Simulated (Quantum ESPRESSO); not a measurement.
**CdTe: 7 runs along one coordinate**

System: CdTe (P6₃mc, 4 atoms in the cell).
Method: Kohn-Sham DFT of a periodic cell, PBE, SSSP 1.3 efficiency PBE, no spin polarisation (Quantum ESPRESSO 7.5).

The 7 runs differ only in the geometry, by an even scaling of the cell at fixed fractional positions. The structure derives from a Materials Project entry.

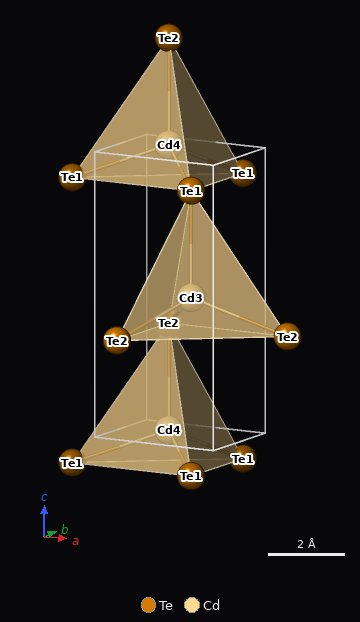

Figure 1. The structure of run 4 (polyhedral view of the cell of the calculation, seen slightly off an axis; polyhedra are completed across the faces of the cell; atoms are numbered from 1 in the order of the input).

## The input of run 4
```
&CONTROL
  calculation = 'scf'
  prefix = 'pwscf'
  outdir = './tmp'
  pseudo_dir = './pseudo'
  tprnfor = .true.
  tstress = .true.
  disk_io = 'low'
/
&SYSTEM
  ibrav = 0
  nat = 4
  ntyp = 2
  ecutwfc = 60
  ecutrho = 480
  nbnd = 26
  occupations = 'smearing'
  smearing = 'fd'
  degauss = 0.00367493
/
&ELECTRONS
  conv_thr = 8d-10
  electron_maxstep = 120
  mixing_beta = 0.5
/
ATOMIC_SPECIES
Te   127.6000 Te_pbe_v1.uspp.F.UPF
Cd   112.4140 Cd.pbe-dn-rrkjus_psl.0.3.1.UPF
CELL_PARAMETERS angstrom
   4.6332671542    0.0000000000    0.0000000000
  -2.3166335771    4.0125270580    0.0000000000
   0.0000000000    0.0000000000    7.6024321800
ATOMIC_POSITIONS crystal
Te     0.6666666667    0.3333333333    0.8746354400
Te     0.3333333333    0.6666666667    0.3746354400
Cd     0.6666666667    0.3333333333    0.5003645600
Cd     0.3333333333    0.6666666667    0.0003645600
K_POINTS automatic
7 7 4 0 0 0
```

## File pp_density.in of run 4
```
&INPUTPP
  prefix = 'pwscf'
  outdir = './tmp'
  filplot = 'density.dat'
  plot_num = 0
/
&PLOT
  nfile = 1
  filepp(1) = 'density.dat'
  iflag = 3
  output_format = 6
  fileout = 'density.cube'
/
```

## File pp_potential.in of run 4
```
&INPUTPP
  prefix = 'pwscf'
  outdir = './tmp'
  filplot = 'potential.dat'
  plot_num = 11
/
&PLOT
  nfile = 1
  filepp(1) = 'potential.dat'
  iflag = 3
  output_format = 6
  fileout = 'potential.cube'
/
```

Command:
```bash
OMP_NUM_THREADS=1 pw.x -in pw.in > pw.out
OMP_NUM_THREADS=1 pp.x -in pp_density.in > pp_density.out
OMP_NUM_THREADS=1 pp.x -in pp_potential.in > pp_potential.out
```

Run 6 has the same physical settings and fractional positions; its lattice vectors (Å) are:
```
   4.694238    0.000000    0.000000
  -2.347119    4.065330    0.000000
   0.000000    0.000000    7.702476
```

## Results, with one run withheld

```tsv
run	volume per atom (Å³)	free energy per atom, from the lowest run given (meV)	pressure (GPa)	gap on the mesh (eV)
1	33.214	35.40	3.94	0.88
2	33.921	20.29	2.87	0.81
3	34.628	9.66	1.90	0.75
4	35.334	3.04	1.04	0.69
5	36.041	0.00	0.28	0.63
6	36.748	?	?	?
7	37.454	3.15	−1.02	0.51
```

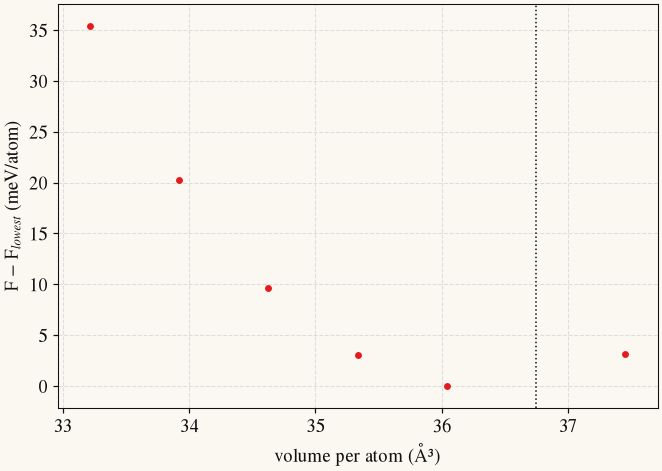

Figure 2. Free energy per atom of the runs given; the dotted line marks run 6.

What should run 6 give?

A cubic polynomial in V^(−2/3) (the Birch–Murnaghan form), fitted to the 6 runs given, misses them by under 0.01 meV per atom. With x = V^(−2/3) − 0.09336 Å⁻², it reads F = 5.2037 + 4947 x + 1.1196e+06 x² + 4.5514e+06 x³ (meV per atom). At run 6 it gives 0.15 meV per atom, and the run itself gives 0.15. The slope of the fit gives a pressure −dF/dV of −0.37 GPa there, and the run prints −0.40 GPa. The fit has its minimum at 36.356 Å³ per atom, where V d²F/dV² gives 35.4 GPa. Cell shape and fractional positions are held, so this is the stiffness under even scaling; the relaxed bulk modulus wasn't computed. The gap on the mesh goes, without turning, from 0.88 eV in run 1 to 0.51 eV in run 7; run 6 has 0.57 eV. These are gaps of this functional on this mesh, which can miss the band edges; they aren't the measured gap.

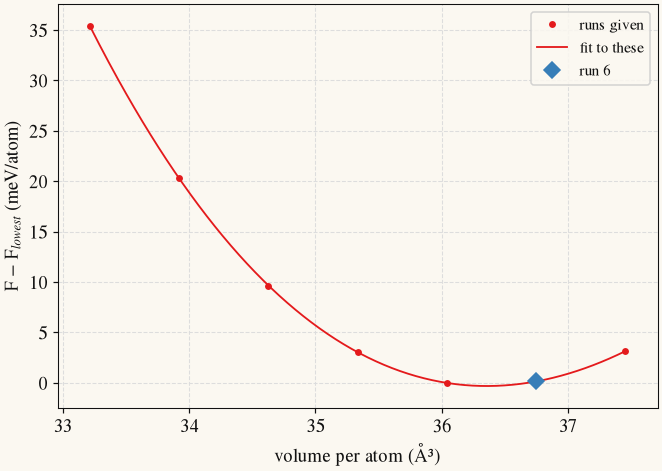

Figure 3. The fit and the withheld run.

## Some lines of the output (run 6)
```
[...]
     number of k points=    24  Fermi-Dirac smearing, width (Ry)=  0.0037
     total energy              =    -297.60039008 Ry
     total energy              =    -297.62385488 Ry
     total energy              =    -297.62559811 Ry
     total energy              =    -297.62584097 Ry
     total energy              =    -297.62589036 Ry
     total energy              =    -297.62589604 Ry
     total energy              =    -297.62589683 Ry
     total energy              =    -297.62589696 Ry
     the Fermi energy is     4.4809 ev
!    total energy              =    -297.62589699 Ry
     The total energy is F=E-TS. E is the sum of the following terms:
     Computing stress (Cartesian axis) and pressure
          total   stress  (Ry/bohr**3)                   (kbar)     P=       -3.97
```

Time and hardware: 7 timed runs behind this (PBE single point; inputs of 4 atoms) took 2.1 to 2.4 min of wall time each (median 2.2 min), on one thread of Arm Neoverse V1. The hosts were shared with other jobs, which can slow a run.
